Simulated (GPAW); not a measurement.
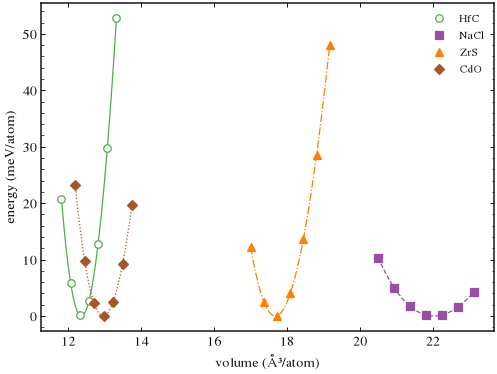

Plotted: energy against volume, with one curve for each compound, for CdO, HfC, NaCl and ZrS (all in space group Fm-3m (No. 225)).

Computed with GPAW 26.7.0: PAW DFT in plane waves, on a grid or in atomic orbitals, no spin polarisation; energies at scaled volumes of the given cell, shape and fractions fixed, counted from the fit's minimum, third-order Birch-Murnaghan fit. Level: MS2.

occupations Fermi–Dirac; smearing width 0.05 eV; potentials GPAW PAW data sets (gpaw data 1.2.1).

Settings that differ: HfC: wave cutoff 800 eV, k mesh 8×8×8; NaCl: wave cutoff 800 eV, k mesh 7×7×7; ZrS: wave cutoff 600 eV, k mesh 7×7×7; CdO: wave cutoff 800 eV, k mesh 8×8×8.

Give the values behind the plot as a table.

HfC:
| volume (Å³/atom) | energy (meV/atom) |
| --- | --- |
| 11.81 | 20.77 |
| 12.07 | 5.84 |
| 12.32 | 0.12 |
| 12.57 | 2.72 |
| 12.82 | 12.85 |
| 13.07 | 29.74 |
| 13.32 | 52.76 |

NaCl:
| volume (Å³/atom) | energy (meV/atom) |
| --- | --- |
| 20.50 | 10.34 |
| 20.94 | 5.05 |
| 21.38 | 1.74 |
| 21.81 | 0.16 |
| 22.25 | 0.21 |
| 22.69 | 1.58 |
| 23.12 | 4.22 |

ZrS:
| volume (Å³/atom) | energy (meV/atom) |
| --- | --- |
| 17.00 | 12.29 |
| 17.36 | 2.55 |
| 17.73 | 0.05 |
| 18.09 | 4.01 |
| 18.45 | 13.62 |
| 18.81 | 28.54 |
| 19.17 | 48.06 |

CdO:
| volume (Å³/atom) | energy (meV/atom) |
| --- | --- |
| 12.19 | 23.30 |
| 12.45 | 9.82 |
| 12.71 | 2.25 |
| 12.97 | −0.01 |
| 13.23 | 2.50 |
| 13.49 | 9.18 |
| 13.75 | 19.66 |

Caveats: the fit and the printed pressures may not fully agree, or the minimum may lie near the end of the range.

Time and hardware: 4 timed runs behind this (MS2 equation of state; inputs of 2 atoms) needed 4.9 to 8 min of wall time each, on one thread of Arm Neoverse V1 or Arm Neoverse V2. The hosts were shared, so the times are rough.
